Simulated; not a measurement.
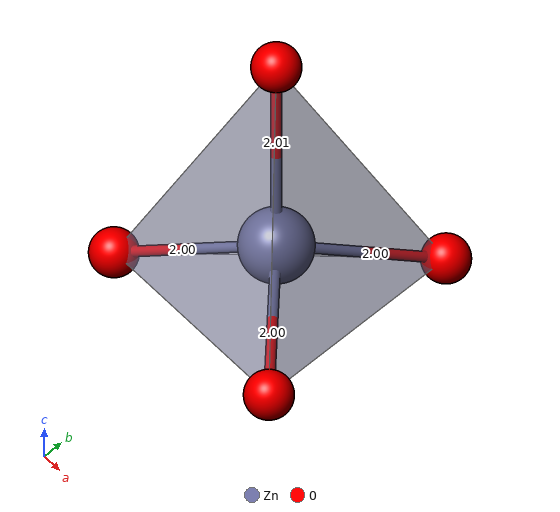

The ZnO4 unit about Zn in ZnO. Source: the end point of a relaxation with the program, DFT, PBE, plane waves, PAW.

ZnO, space group P6_3mc (No. 186), a = 3.280 Å, b = 3.280 Å, c = 5.293 Å, α = 90.00°, β = 90.00°, γ = 120.00°

```tsv
site	Wyckoff	x	y	z
Zn	2b	0.3333	0.6667	0.5000
O	2b	0.6667	0.3333	0.3791
```

Give the distortion indices.

It is closest to the tetrahedron.

| measure | value |
| --- | --- |
| mean bond length | 2.001 Å |
| bond-length distortion index (Baur) | 0.001 |
| effective coordination number (Hoppe) | 4.00 |
| shape measure against the tetrahedron | 0.01 |
| shape measure against the see-saw | 9.61 |
| centre off the ligands' centroid by | 0.02 Å |
| polyhedral volume | 4.11 Å³ |
| quadratic elongation | 1.000 |
| bond-angle variance | 0.7 deg² |
| τ4 | 0.99 |

Time and hardware: the PBE relaxation behind this (4 atoms in its input) took 45 s on 2 threads (processor not recorded). The program was a development build.
